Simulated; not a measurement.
Ga$_{2}$AsP

The calculation's input:

```
crystal:
  lattice:
    - [3.9778969733, 0.0, 0.0]
    - [0.0, 3.9778969733, 0.0]
    - [0.0, 0.0, 5.6255958494]
  atoms:
    - { symbol: Ga, position: [0.0, 0.0, 0.0] }
    - { symbol: Ga, position: [0.5, 0.5, 0.5] }
    - { symbol: As, position: [0.0, 0.5, 0.25] }
    - { symbol: P, position: [0.5, 0.0, 0.75] }
basis:
  ecutwfc: 420
kpoints:
  mp_grid: { grid: [8, 8, 6] }
hamiltonian:
  xc: pbe
scf:
  occupations: { method: gaussian, width: 0.1 }
output:
  forces: true
  stress: true
  eigenvalues: true
  populations: true
  write_density: true
  write_potential: true
  elf: true
  volumetric_format: npy
relax:
  adjacent_minimum: "off"
  f_tol: 0.01
  max_steps: 45
  cell: { stress_tol: 0.05 }
```

Launched as:

```sh
dft run input.yaml --threads 2 --pin off --max-ram 5120MiB --backend cpu --events-out ev --progress --plain --runs-dir out
```

Below, planes, directions and counts refer to the conventional cell (a = 3.98 Å, b = 3.98 Å, c = 5.63 Å, α = 90.00°, β = 90.00°, γ = 90.00°).

The fields are those of the relaxed geometry.

Space group P-4m2.

These are results of an electronic-structure code, DFT PBE, scalar-relativistic, plane waves, PAW, not measurements.

Predict the valence pseudo-density and electron localisation function between the atoms.

Answer. Ga–P (2.41 Å): ρ is about 0.51 e/Å³ halfway; the ELF peaks at about 0.90 in the valence shell of P, 0.9 Å from its nucleus, and is about 0.75 at the midpoint.

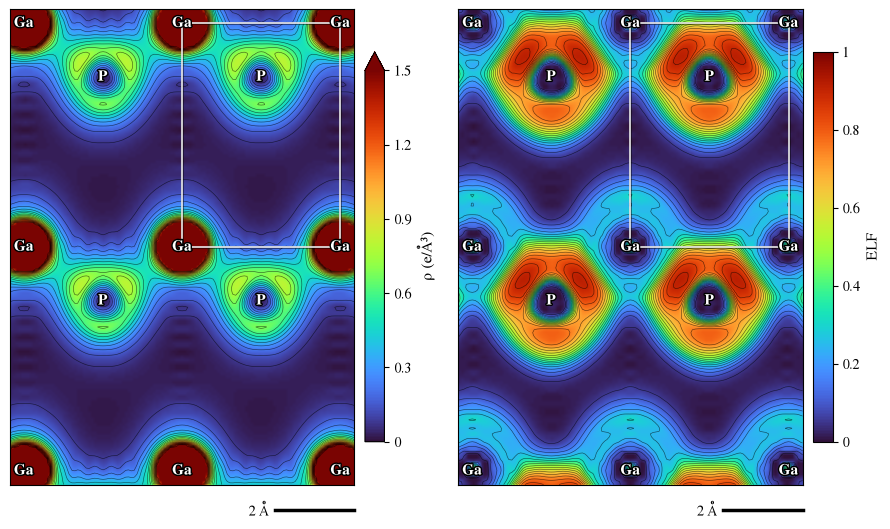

Computed valence pseudo-density and electron localisation function on the (010) plane of the conventional cell, in this order. 

In a PAW calculation such maps are meaningful between the atoms, not at the nuclei.

The PBE cell relaxation behind this (4 atoms in its input) needed 16 s on 2 threads of Intel Xeon 6975P-C (Granite Rapids), with a peak memory of 0.5 GiB. The host was shared, so the time is rough. The program was a development build.
